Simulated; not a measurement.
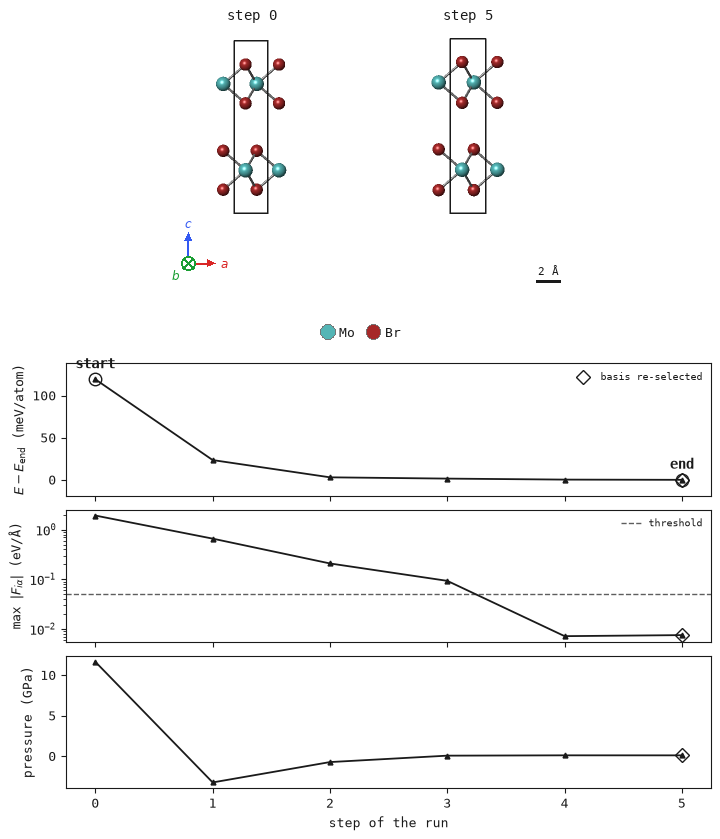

First and last geometry of a relaxation of solid MoBr2 (a generated structure, set up in P6_3/mmc) (coarse preliminary run), with the history of the run. The picture is a ball-and-stick view of the cell of the calculation, seen along the b axis.

Case: Se → Br on all its sites, cell and atoms relaxed.

The calculation used DFT PBE, scalar-relativistic, plane waves, PAW. Set-up: plane-wave cutoff 420 eV; k-point mesh 6 × 6 × 2; occupations gaussian; smearing width 0.1 eV; collinear spin; cell and atoms relaxed; force threshold 0.05 eV/Å; at most 60 steps.

What do the curves and the structures tell?

Answer. It converged. The largest moves relative to the cell, 0.062 Å, are those of Br atoms. Mo stays in place. The drawn cell changes as follows: a = b 3.321 → 3.491 Å (+5.1 %), c 14.827 → 15.001 Å (+1.2 %); the volume changes by +11.8 %. Near-neighbour distances that change, for instance: Br–Mo 2.542 → 2.670 Å. The space group stays P6_3/mmc (No. 194). Over 4 accepted moves (5 points after the start) the energy falls by 119 meV per atom. The largest force component goes from 1.9 to 0.0075 eV/Å. Pressure: 11.64 GPa at the start and 0.10 GPa at the end. At 1 point the geometry stayed and the basis and grid were re-selected for the new cell (energy shift of 0.3 meV per atom at most each time). The run may lie on a higher electronic state than the lowest, so the end point isn't shown to be the ground-state structure.

```csv
step,"E − E(0), meV/atom","largest force component, eV/Å","pressure, GPa","volume, Å³/atom",note
0,0.00,1.9263,11.64,23.602,
1,-95.85,0.6607,-3.24,25.908,
2,-116.33,0.2089,-0.73,25.871,
3,-117.85,0.0933,0.07,26.804,
4,-119.04,0.0072,0.11,26.393,
5,-119.31,0.0075,0.10,26.393,"same geometry, new basis"
```

The PBE cell relaxation behind this (6 atoms in its input) took 42 s on one thread of Intel Xeon 6975P-C (Granite Rapids), with a peak memory of 0.52 GiB. Launch command: `dft run input.yaml --threads 1 --pin off --max-ram 2560MiB --backend cpu --events-out ev --progress --plain --runs-dir out`. The host was shared, and the program was a development build.
